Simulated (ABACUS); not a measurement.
## A series of single points on VO₂

System: VO₂ (C2/m, 3 atoms in the cell).
Method: Kohn-Sham DFT of a periodic cell, PBEsol, PseudoDojo NC SR 0.4.1 PBEsol standard, spin-polarised (ABACUS 3.10.1).

The 7 runs differ only in the geometry, by an even scaling of the cell at fixed fractional positions. The structure derives from a Materials Project entry.

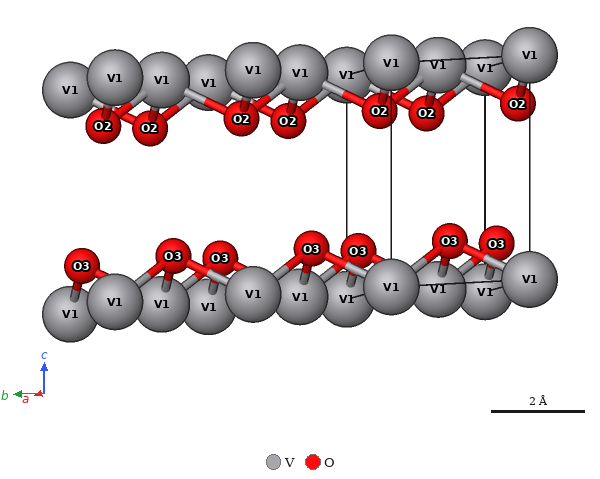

Figure 1. The structure of run 4 (ball-and-stick view of the cell 2 times as large as that of the calculation, set on its symmetry axes, repeated 1 × 3 × 1, seen at an oblique angle; atoms are numbered from 1 in the order of the input). An atom can appear more than once, as a periodic image.

## The input of run 4
```
INPUT_PARAMETERS
suffix              VO2
calculation         scf
basis_type          pw
pseudo_dir          ./
symmetry            1
dft_functional      pbesol
ecutwfc             84
pseudo_rcut         7
nspin               2
nbands              18
ks_solver           dav
smearing_method     fd
smearing_sigma      0.00367493
scf_thr             1e-08
scf_nmax            100
mixing_type         broyden
mixing_beta         0.4
cal_force           1
cal_stress          1
kpar                4
```

## File STRU of run 4
```
ATOMIC_SPECIES
V 50.9415 V.upf
O 15.9990 O.upf

LATTICE_CONSTANT
1.8897261246

LATTICE_VECTORS
2.5120750000 -1.5335970000 0.0000000000
2.5120750000 1.5335970000 0.0000000000
-1.5529080000 0.0000000000 4.8032290000

ATOMIC_POSITIONS
Direct

V
0.0
1
0.0000000000 0.0000000000 0.0000000000 1 1 1 mag 2

O
0.0
2
0.2616710000 0.2616710000 0.7989200000 1 1 1 mag 0
0.7383290000 0.7383290000 0.2010800000 1 1 1 mag 0
```

## File KPT of run 4
```
K_POINTS
0
Gamma
10 10 6 0 0 0
```

Command:
```bash
OMP_NUM_THREADS=1 mpirun -np 4 abacus > log
```

Run 6 differs from it as follows:
```diff
-2.5120750000 -1.5335970000 0.0000000000
-2.5120750000 1.5335970000 0.0000000000
--1.5529080000 0.0000000000 4.8032290000
+2.5451324094 -1.5537782222 0.0000000000
+2.5451324094 1.5537782222 0.0000000000
+-1.5733433435 0.0000000000 4.8664366301
```

## Results, with one run withheld

```csv
run,volume per atom (Å³),"free energy per atom, from the lowest run given (meV)",pressure (GPa)
1,11.596,0.00,−2.95
2,11.843,7.54,−6.86
3,12.090,20.77,−10.35
4,12.336,39.07,−13.45
5,12.583,61.89,−16.22
6,12.830,?,?
7,13.077,119.11,−20.85
```

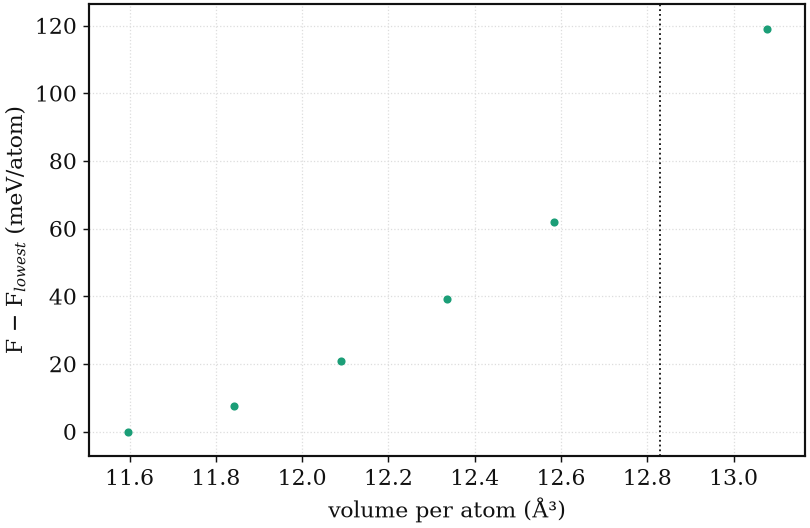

Figure 2. Free energy per atom of the runs given; the dotted line marks run 6.

Fit the runs given and predict run 6.

A cubic polynomial in V^(−2/3) (the Birch–Murnaghan form), fitted to the 6 runs given, misses them by at most 0.02 meV per atom. With x = V^(−2/3) − 0.18830 Å⁻², it reads F = 31.242 − 7440.7 x + 4.175e+05 x² + 6.4257e+05 x³ (meV per atom). At run 6 it gives 88.73 meV per atom, and the run itself gives 88.71. The slope of the fit gives a pressure −dF/dV of −18.60 GPa there, and the run prints −18.67 GPa. The two needn't agree exactly: the fit is approximate, and the printed stress carries an error of its own. The fit has no minimum inside this range.

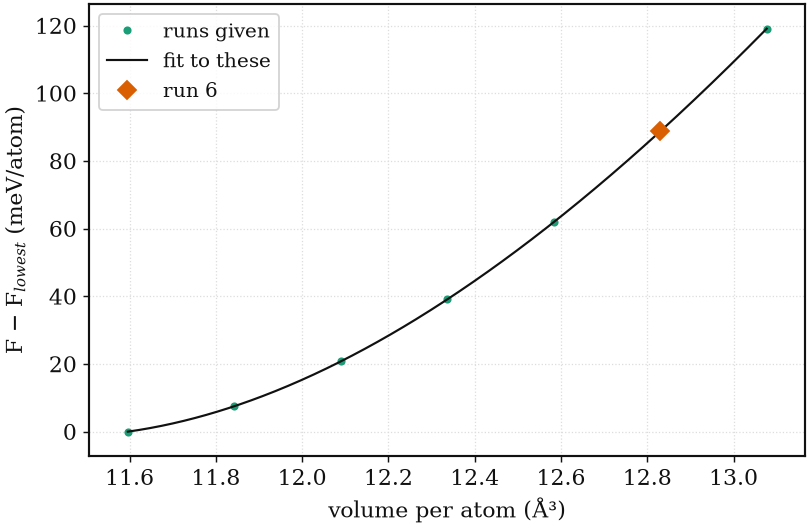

Figure 3. The fit and the withheld run.

## Some lines of the output (run 6)
```
[...]
 E_Fermi        0.4957135941         6.7445294558
 E_Fermi        0.4961635757         6.7506517695
 E_Fermi        0.4975449543         6.7694463895
 E_Fermi        0.4985688801         6.7833776151
 E_Fermi        0.4988711650         6.7874904115
 E_Fermi        0.4993190656         6.7935844118
 E_Fermi        0.4993368177         6.7938259415
 E_Fermi        0.4993661618         6.7942251884
 E_KS(sigma->0) -213.5358930628      -2905.3048731728
 E_Fermi        0.4994021008         6.7947141635
 final etot is -2905.3140921 eV
 EFERMI = 6.7947141635 eV
 TOTAL-PRESSURE: -186.716268 KBAR
 !FINAL_ETOT_IS -2905.3140920807668408 eV
```

Cost: 7 timed runs behind this (PBEsol equation of state; inputs of 3 atoms) needed 42 s to 1.8 min of wall time each (median 89 s), on 4 MPI ranks of Intel Xeon 6975P-C (Granite Rapids). The hosts were shared with other jobs.
